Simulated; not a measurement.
**What a change does: single-point calculation on CO2**

System: CO2 (P2₁/c, 12 atoms in the cell).
Method of run A: DFT PBE, scalar-relativistic, plane waves, PAW, no spin polarisation.

The structure derives from an entry of the Crystallography Open Database. Text and figures count atoms from 1; the logs count them from 0 in places.

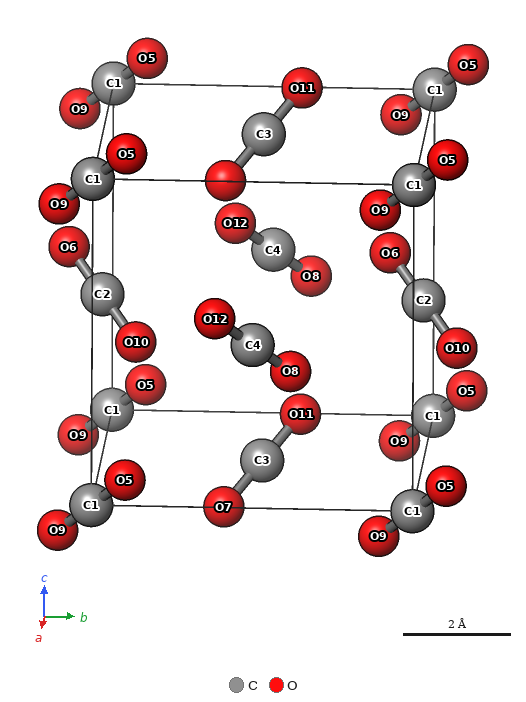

Fig. 1: The structure as given in the input (ball-and-stick view of the cell of the calculation, seen at an oblique angle; atoms are numbered from 1 in the order of the input). Near neighbours in the crystal (not all of them lie inside the picture): C has 2 O at 1.16 to 1.22 Å; O has 1 C at 1.16 to 1.22 Å.

The input, run A:
```yaml
crystal:
  lattice:
    - [6.0577362522, 0.0, -0.2271651095]
    - [0.0, 6.0577362522, 0.0]
    - [-0.2271651095, 0.0, 6.3000457023]
  atoms:
    - { symbol: C, position: [0.0, 0.0, 0.0] }
    - { symbol: C, position: [0.5, 0.0, 0.5] }
    - { symbol: C, position: [0.5, 0.5, 0.0] }
    - { symbol: C, position: [0.0, 0.5, 0.5] }
    - { symbol: O, position: [0.1114834447, 0.1114834447, 0.1114834447] }
    - { symbol: O, position: [0.3885165553, 0.8885165553, 0.6114834447] }
    - { symbol: O, position: [0.6114834447, 0.3885165553, 0.8885165553] }
    - { symbol: O, position: [0.8885165553, 0.6114834447, 0.3885165553] }
    - { symbol: O, position: [0.8885165553, 0.8885165553, 0.8885165553] }
    - { symbol: O, position: [0.6114834447, 0.1114834447, 0.3885165553] }
    - { symbol: O, position: [0.3885165553, 0.6114834447, 0.1114834447] }
    - { symbol: O, position: [0.1114834447, 0.3885165553, 0.6114834447] }
basis:
  ecutwfc: 520.0
kpoints:
  mp_grid: { grid: [4, 4, 4] }
hamiltonian:
  xc: pbe
scf:
  occupations: { method: gaussian, width: 0.05 }
output:
  forces: true
  stress: true
  eigenvalues: true
```

Launched with:
```bash
dft run input.yaml --threads 2 --pin off --max-ram 4096MiB --backend cpu --events-out ev --progress --plain --runs-dir out
```

Hardware: 2 threads of Intel Xeon (Granite Rapids), 32 GiB of memory available, shared host.

Output, shortened to warnings, some set-up lines, iterations and results (run A):
```
Basis set: ecut = 520 eV, 6241 PW (Γ), exchange–correlation on 96×96×96 points (8 copies of the dense FFT grid, shifted against one another)
Symmetry: 4 space group operations
k-points: 30 of 64
Initial density: superposition of atomic densities (neutral atoms: chi_scale 0, normalization atom), corrected by the library's trained network
[...]
SCF iter   1: F=—  HF=-5539.365690 eV  |F-HF|=—  |Δ(HF+E_count)|=         —  Δρ=4.49e-3  dr2=1.81e-2  ethr=1.77e-3  ⟨swp⟩=6.7  Hψ=5844  notcnv=0
SCF iter   2: F=—  HF=-5539.368022 eV  |F-HF|=—  |Δ(HF+E_count)|=   2.33e-3  Δρ=2.24e-3  dr2=4.78e-3  ethr=2.83e-5  ⟨swp⟩=2.0  Hψ=2368  notcnv=0  defer=63
SCF iter   3: F=—  HF=-5539.368626 eV  |F-HF|=—  |Δ(HF+E_count)|=   6.05e-4  Δρ=9.46e-4  dr2=1.74e-3  ethr=7.46e-6  ⟨swp⟩=2.1  Hψ=2057  notcnv=0  defer=19
SCF iter   4: F=—  HF=-5539.368260 eV  |F-HF|=—  |Δ(HF+E_count)|=   3.67e-4  Δρ=1.95e-4  dr2=8.77e-5  ethr=2.72e-6  ⟨swp⟩=2.0  Hψ=2003  notcnv=0  defer=19
SCF iter   5: F=—  HF=-5539.368284 eV  |F-HF|=—  |Δ(HF+E_count)|=   2.40e-5  Δρ=6.66e-5  dr2=9.04e-6  ethr=1.37e-7  ⟨swp⟩=2.7  Hψ=2024  notcnv=0  defer=19
SCF iter   6: F=—  HF=-5539.368287 eV  |F-HF|=—  |Δ(HF+E_count)|=   3.09e-6  Δρ=4.34e-5  dr2=3.42e-6  ethr=1.41e-8  ⟨swp⟩=2.0  Hψ=1939  notcnv=0  defer=22
SCF iter   7: F=—  HF=-5539.368286 eV  |F-HF|=—  |Δ(HF+E_count)|=   5.85e-7  Δρ=8.48e-6  dr2=1.28e-7  ethr=5.34e-9  ⟨swp⟩=2.0  Hψ=1987  notcnv=0  defer=22
SCF iter   8: F=-5539.368286 eV  HF=-5539.368286 eV  |F-HF|=7.84e-9  |Δ(HF+E_count)|=   6.38e-8  Δρ=1.95e-6  dr2=6.74e-9  ethr=1.56e-10  ⟨swp⟩=8.9  Hψ=5363  notcnv=0
SCF 1 converged in 8 iterations: F = -5539.368286 eV  dr2 = 6.74e-9
SCF converged after 8 iterations
Free energy (F): -5539.368286 eV
Harris-Foulkes:  -5539.368286 eV  (|F-HF|=7.84e-9)
Internal energy: -5539.368286 eV  (E = F + TS)
E sigma→0 (E₀):  -5539.368286 eV
Fermi energy:    -0.531672 eV
--- Per-component energies (eV) ---
  E_band       = -687.155181
  E_kinetic    = 1729.701027
  E_local      = -5400.900862  (includes V_loc(G=0)·N_el)
  E_nonlocal   = 498.948198
  E_hartree    = 1881.375544
  E_xc         = -763.402242
  E_vxc        = -964.627764  (∫ρ·V_xc dr)
  E_paw        = -1661.764979  (= ΣΔE_a)
  E_vpaw       = -313.034200  (= ΣTr[D̂ρ^β])
  E_aug_tail   = 0.006071  (compensation charges beyond the density's cutoff)
  E_ewald      = -1823.331043
  E_smearing   = -0.000000  (= −TS)
  E_closure    = 0.000000  (closes the sum)
  Σ components = -5539.368286   (vs F -5539.368286, Δ=0.00e0)
--- Forces (eV/Å), atoms counted from 1 ---
  atom   1  C      0.00000000     0.00000000     0.00000000
  atom   2  C      0.00000000     0.00000000     0.00000000
  atom   3  C      0.00000000     0.00000000     0.00000000
  atom   4  C     -0.00000000     0.00000000     0.00000000
  atom   5  O      0.80787249     0.84923485     0.85496103
  atom   6  O      2.27888137     2.19754353    -2.38994290
  atom   7  O     -2.27888137     2.19754353     2.38994290
  atom   8  O     -0.80787249     0.84923485    -0.85496103
  atom   9  O     -0.80787249    -0.84923485    -0.85496103
  atom  10  O     -2.27888137    -2.19754353     2.38994290
  atom  11  O      2.27888137    -2.19754353    -2.38994290
  atom  12  O      0.80787249    -0.84923485     0.85496103
  max |Σ_I F_I| component: 8.88e-16 eV/Å
--- Stress (GPa, compression-positive) ---
       -2.960375      -0.000000       6.274228
       -0.000000      -2.552870       0.000000
        6.274226       0.000000      -3.310703
  P = ⅓ Tr σ = -2.9413 GPa (-29.413 kbar)
```

Run B used a changed input.

The two runs side by side:

```csv
quantity,run A,run B
outcome,converged,converged
free energy per atom (eV),−461.6140,−461.6191
gap on the mesh (eV),6.45,6.53
pressure (GPa),−2.94,−1.29
volume per atom (Å³),19.24,18.87
largest force (eV/Å),3.967,3.358
SCF iterations,8,8
irreducible k-points,30,30
plane waves at Γ,6241,6105
wall time (shared host),5 s,5 s
```

Which change of the input explains these differences?

The change (lines with − go, lines with + come):
```diff
-    - [-0.2271651095, 0.0, 6.3000457023]
+    - [-0.2271651095, 0.0, 6.1788909772]
```

With the same functional and potentials, run B lies 5.0 meV per atom lower. The gap on the mesh goes from 6.45 to 6.53 eV. The pressure goes from −2.94 to −1.29 GPa. The largest force goes from 3.967 to 3.358 eV/Å. The volume per atom goes from 19.24 to 18.87 Å³. The number of SCF iterations is the same. The plane waves at Γ go from 6241 to 6105.

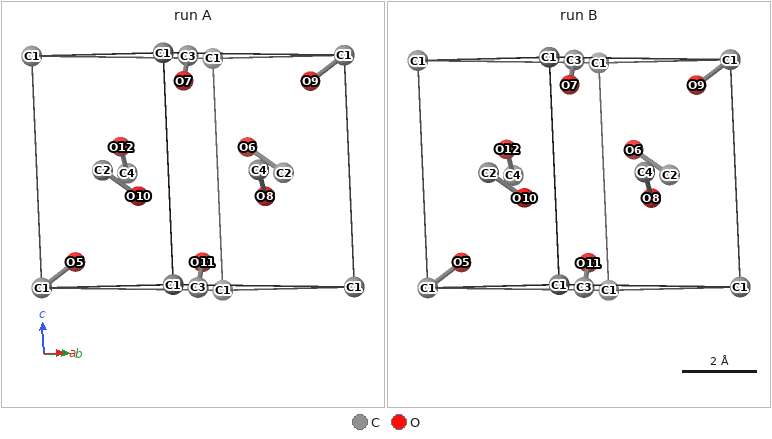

Fig. 2: The two input geometries at one scale (ball-and-stick view of the cell of the calculation, seen at an oblique angle). The atoms keep their places relative to the cell (all moves are under 0.005 Å). The drawn cell changes as follows: a stays at 6.062 Å, b stays at 6.058 Å, c 6.304 → 6.183 Å (−1.9 %); the volume changes by −1.9 %. Among the contacts that change: C2–O10 1.215 → 1.207 Å, C1–O5 1.156 → 1.148 Å.

Output, shortened to warnings, some set-up lines, iterations and results (run B):
```
Basis set: ecut = 520 eV, 6105 PW (Γ), exchange–correlation on 96×96×96 points (8 copies of the dense FFT grid, shifted against one another)
Symmetry: 4 space group operations
k-points: 30 of 64
Initial density: superposition of atomic densities (neutral atoms: chi_scale 0, normalization atom), corrected by the library's trained network
[...]
SCF iter   1: F=—  HF=-5539.425399 eV  |F-HF|=—  |Δ(HF+E_count)|=         —  Δρ=4.47e-3  dr2=1.70e-2  ethr=1.77e-3  ⟨swp⟩=6.7  Hψ=5937  notcnv=0
SCF iter   2: F=—  HF=-5539.428383 eV  |F-HF|=—  |Δ(HF+E_count)|=   2.98e-3  Δρ=2.23e-3  dr2=4.46e-3  ethr=2.65e-5  ⟨swp⟩=2.0  Hψ=2381  notcnv=0  defer=44
SCF iter   3: F=—  HF=-5539.429182 eV  |F-HF|=—  |Δ(HF+E_count)|=   7.99e-4  Δρ=9.05e-4  dr2=1.54e-3  ethr=6.97e-6  ⟨swp⟩=2.0  Hψ=2036  notcnv=0  defer=16
SCF iter   4: F=—  HF=-5539.428886 eV  |F-HF|=—  |Δ(HF+E_count)|=   2.96e-4  Δρ=1.89e-4  dr2=8.17e-5  ethr=2.40e-6  ⟨swp⟩=2.0  Hψ=2012  notcnv=0  defer=16
SCF iter   5: F=—  HF=-5539.428736 eV  |F-HF|=—  |Δ(HF+E_count)|=   1.49e-4  Δρ=6.38e-5  dr2=8.25e-6  ethr=1.28e-7  ⟨swp⟩=2.8  Hψ=2037  notcnv=0  defer=16
SCF iter   6: F=—  HF=-5539.428740 eV  |F-HF|=—  |Δ(HF+E_count)|=   3.87e-6  Δρ=3.79e-5  dr2=2.55e-6  ethr=1.29e-8  ⟨swp⟩=2.3  Hψ=2109  notcnv=0  defer=16
SCF iter   7: F=—  HF=-5539.428740 eV  |F-HF|=—  |Δ(HF+E_count)|=   4.09e-7  Δρ=8.66e-6  dr2=1.36e-7  ethr=3.99e-9  ⟨swp⟩=2.0  Hψ=1981  notcnv=0  defer=16
SCF iter   8: F=-5539.428740 eV  HF=-5539.428740 eV  |F-HF|=7.39e-9  |Δ(HF+E_count)|=   5.68e-8  Δρ=1.84e-6  dr2=6.02e-9  ethr=1.56e-10  ⟨swp⟩=9.1  Hψ=5391  notcnv=0
SCF 1 converged in 8 iterations: F = -5539.428740 eV  dr2 = 6.02e-9
SCF converged after 8 iterations
Free energy (F): -5539.428740 eV
Harris-Foulkes:  -5539.428740 eV  (|F-HF|=7.39e-9)
Internal energy: -5539.428740 eV  (E = F + TS)
E sigma→0 (E₀):  -5539.428740 eV
Fermi energy:    -0.412022 eV
--- Per-component energies (eV) ---
  E_band       = -683.675644
  E_kinetic    = 1733.572386
  E_local      = -5385.765115  (includes V_loc(G=0)·N_el)
  E_nonlocal   = 500.208122
  E_hartree    = 1873.994450
  E_xc         = -764.079950
  E_vxc        = -965.509408  (∫ρ·V_xc dr)
  E_paw        = -1662.727622  (= ΣΔE_a)
  E_vpaw       = -314.177894  (= ΣTr[D̂ρ^β])
  E_aug_tail   = 0.006136  (compensation charges beyond the density's cutoff)
  E_ewald      = -1834.637146
  E_smearing   = -0.000000  (= −TS)
  E_closure    = -0.000000  (closes the sum)
  Σ components = -5539.428740   (vs F -5539.428740, Δ=0.00e0)
--- Forces (eV/Å), atoms counted from 1 ---
  atom   1  C      0.00000000     0.00000000     0.00000000
  atom   2  C      0.00000000     0.00000000     0.00000000
  atom   3  C      0.00000000     0.00000000    -0.00000000
  atom   4  C     -0.00000000    -0.00000000    -0.00000000
  atom   5  O      1.32056748     1.38087065     1.36350794
  atom   6  O      1.94026568     1.87382605    -1.99970136
  atom   7  O     -1.94026568     1.87382605     1.99970136
  atom   8  O     -1.32056748     1.38087065    -1.36350794
  atom   9  O     -1.32056748    -1.38087065    -1.36350794
  atom  10  O     -1.94026568    -1.87382605     1.99970136
  atom  11  O      1.94026568    -1.87382605    -1.99970136
  atom  12  O      1.32056748    -1.38087065     1.36350794
  max |Σ_I F_I| component: 8.88e-16 eV/Å
--- Stress (GPa, compression-positive) ---
       -1.391160       0.000000       6.566926
        0.000000      -0.955309      -0.000000
        6.566926      -0.000000      -1.519419
  P = ⅓ Tr σ = -1.2886 GPa (-12.886 kbar)
```
